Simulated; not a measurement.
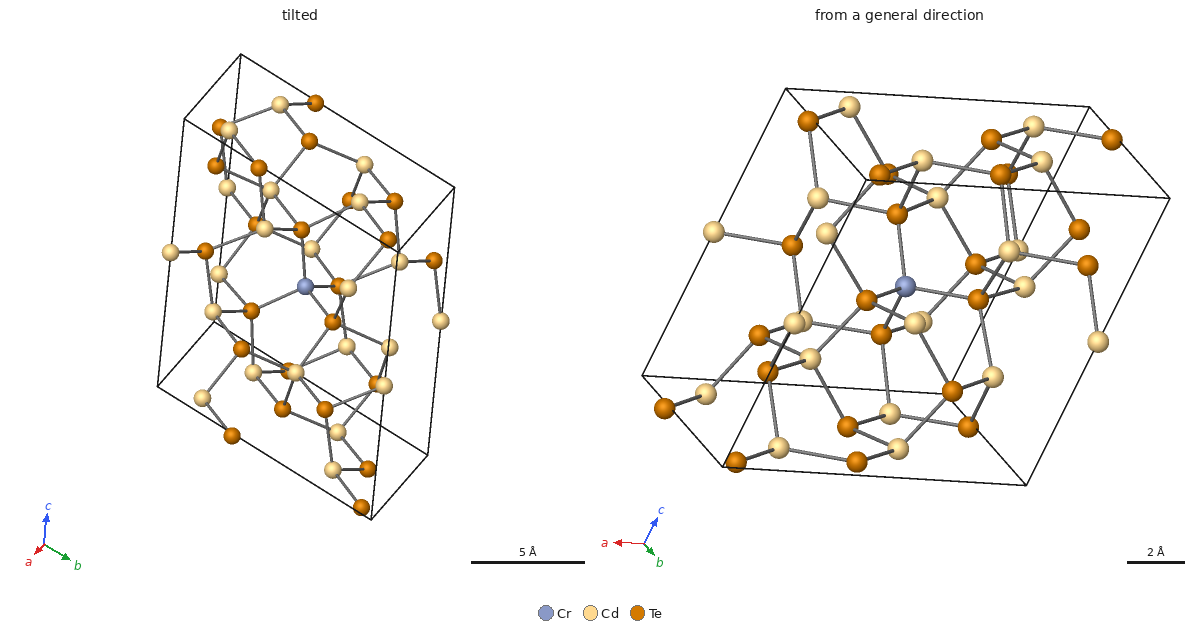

The figure gives a ball-and-stick picture of the atoms, viewed slightly off an axis and from a general direction. The parallelepiped is the supercell. The host is CdTe, in a cell of 32 sites, and the cell carries a charge of +1.

Describe the defect.

Chromium on a cadmium site (a substitutional impurity). It is bonded to four Te in a tetrahedral arrangement at about 2.7 Å.

Level of theory: DFT PBE, scalar-relativistic, plane waves, PAW. Settings were an energy cutoff of 420 eV, a 2×2×2 k-point grid, Gaussian smearing of 0.01 eV, collinear spins.

Is there a net spin in the supercell?

Yes, 3.0 μB in the cell.

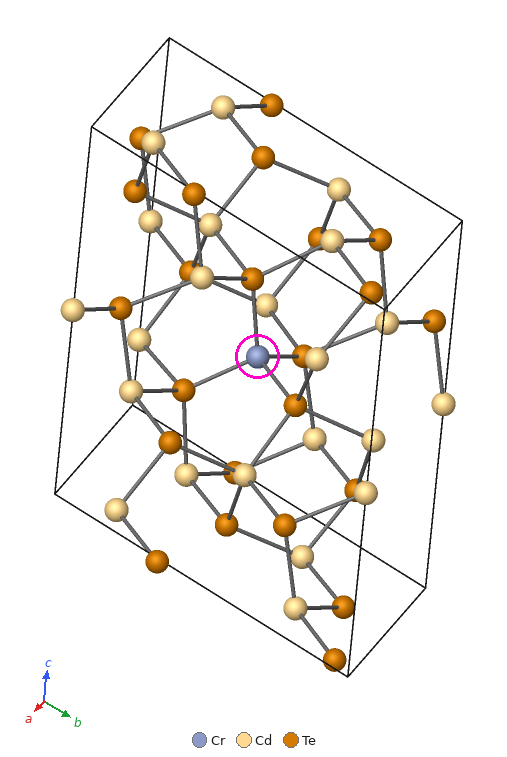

The same cell with a ring at the defect's site.

The atoms were relaxed in the host's cell with DFT PBE, scalar-relativistic, plane waves, PAW.

Timing: the PBE relaxation behind this (32 atoms in its input) took 2 min of wall time on 4 threads of AMD EPYC 9R45 (Zen 5), with a peak memory of 7.3 GiB. The machine was shared with other jobs. The program was a development build.
